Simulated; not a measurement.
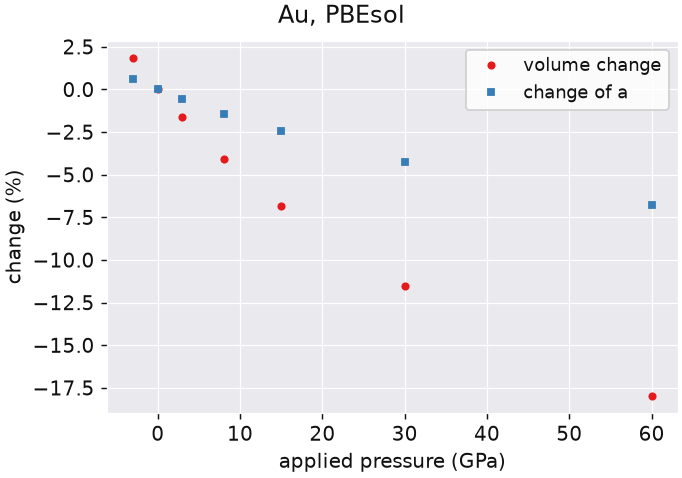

How it was computed, with an electronic-structure code: volume, enthalpy and cell of a crystal along a series of hydrostatic pressures at zero temperature, keeping its symmetry; changes are against the given cell; the k mesh follows the cell and the gap; plane waves with PAW datasets, Γ-centred k mesh. Level: PBEsol, no spin polarisation.

```json
{"setting": "wave cutoff", "value": "420 eV"}
{"setting": "occupations", "value": "Gaussian"}
{"setting": "k mesh at zero pressure", "value": "16×16×10"}
{"setting": "smearing width at zero pressure", "value": "0.1 eV"}
```

Cell as given: a = 2.885 Å, b = 2.885 Å, c = 4.801 Å, α = 90.00°, β = 90.00°, γ = 121.49°; 2 atoms.

**Figure.** Volume change and change of a against applied pressure for Au, space group Cmcm (No. 63).

The change of b equals the change of a.

The volume change falls from 1.87 % at applied pressure −3 GPa to −17.98 % at 60 GPa. The change of a falls from 0.62 % at applied pressure −3 GPa to −6.75 % at 60 GPa. The solid is metallic at every point.

Limits of the calculation: far from the equilibrium volume.

One of the inputs:
```
crystal:
  lattice:
    - [1.3917489807, -2.4791925953, 0.0]
    - [1.3917489807, 2.4791925953, 0.0]
    - [0.0, 0.0, 4.7300953649]
  atoms:
    - { symbol: Au, position: [0.66377953, 0.33622047, 0.25] }
    - { symbol: Au, position: [0.33622047, 0.66377953, 0.75] }
basis:
  ecutwfc: 420
kpoints:
  mp_grid: { grid: [16, 16, 10] }
hamiltonian:
  xc: pbesol
scf:
  occupations: { method: gaussian, width: 0.1 }
output:
  forces: true
  stress: true
  eigenvalues: true
relax:
  adjacent_minimum: "off"
  f_tol: 0.008
  max_steps: 50
  cell: { stress_tol: 0.08, p_target: 8.0 }
```

Run as:
```bash
dft run input.yaml --threads 1 --pin off --max-ram 1331MiB --backend cpu --events-out ev --progress --plain --runs-dir out
```

Cost: 7 timed runs behind this (inputs of 2 atoms) took 38 to 60 s of wall time each (median 43 s), on one thread of AMD EPYC 7R13 (Zen 3), where recorded. Among them: PBEsol cell relaxation, 60 s. Some hosts were shared with other jobs. The program was a development build.
